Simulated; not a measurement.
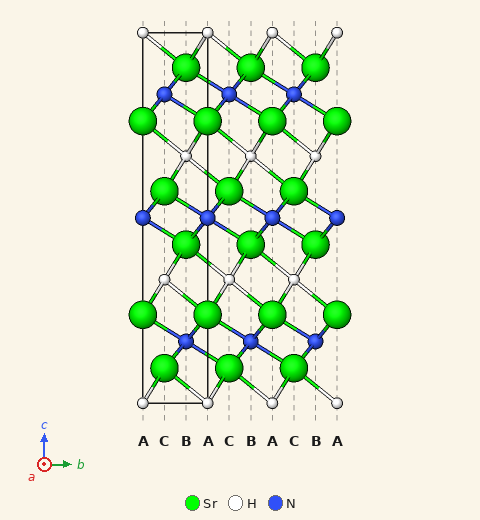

The picture looks along a close-packed row of the hexagonal mesh; c points upwards. The dashed lines mark the three columns A (0, 0), B (1/3, 2/3) and C (2/3, 1/3). The sequence starts with the first layer at or above the cell's origin.

The compound is Sr2HN, taken as the input geometry of an electronic-structure calculation (not necessarily at equilibrium).

Question: List the layers of one repeat.

Answer: H(A) – Sr(C) – N(B) – Sr(A) – H(C) – Sr(B) – N(A) – Sr(C) – H(B) – Sr(A) – N(C) – Sr(B) (twelve layers in 18.91 Å).

The PBE single point behind this (16 atoms in its input) took 4.2 s of wall time on 4 threads of Arm Neoverse N1, with a peak memory of 0.75 GiB. The host was shared, and the program was a development build.
